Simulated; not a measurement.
## Electronic structure of Ti in real space

```xyz
4
Lattice="3.9771 0.0000 0.0000 0.0000 3.9771 0.0000 0.0000 0.0000 3.9771" Properties=species:S:1:pos:R:3 pbc="T T T"
Ti    0.0000    0.0000    0.0000
Ti    1.9886    1.9886    0.0000
Ti    1.9886    0.0000    1.9886
Ti    0.0000    1.9886    1.9886
```

Space group Fm-3m; computed pressure about 14 GPa in this cell.

Theory: Kohn-Sham DFT of a periodic cell, PBE0, built-in PAW.

Core electrons are frozen (PAW), and the valence fields are smoothed inside the atomic spheres.

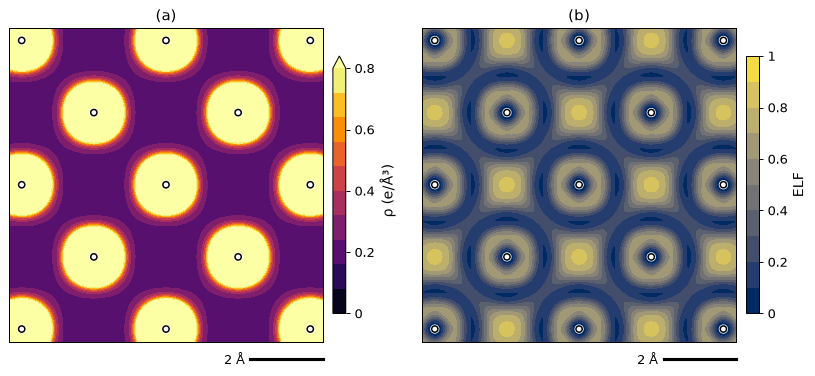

Figure 1. (a) valence charge density (pseudo); (b) electron localisation function on the (010) plane of the conventional cell. Circles mark the nuclei in the plane (Ti).

Interpret the plot.

The plane passes through Ti nuclei. Ti–Ti (2.81 Å): ρ is about 0.22 e/Å³ halfway; the ELF is about 0.25 at the midpoint (no shared electron pair shows on this line). Between the atoms the lowest density in this plane is 0.2 e/Å³. The ELF has a maximum of about 0.85 in the space between the atoms, 2.0 Å from six Ti atoms, on no atom or two-centre bond. The features right at Ti lie inside the PAW spheres, where the map follows smoothed inner orbitals and isn't to be read closely.

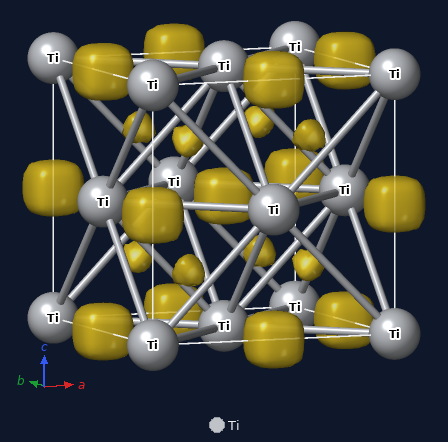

Figure 2. Isosurface of the ELF at 0.65 (yellow), seen slightly off an axis. Only the valence region is drawn (cores and ρ < 0.01 e/Å³ removed). Sticks mark near contacts.

What do the ELF domains correspond to?

The ELF exceeds this value in twelve pockets between the atoms, centred on no nucleus (multi-centre or interstitial), counted in one cell of 4 atoms. Regions shared between cells count once. There are no localised bonds or lone pairs at this value.

Metal or insulator at this level of theory?

It has no gap at the Fermi level in this calculation.

Cost: a run of the PBE0 single point behind this took 11 s of wall time on 2 threads of AMD EPYC 7R43 (Zen 3), with a peak memory of 0.6 GiB. Launch command: `dft run input.yaml --threads 2 --pin off --max-ram 5632MiB --backend cpu --events-out ev --progress --plain --runs-dir out`. The host was shared, so the time is rough. The program was a development build.
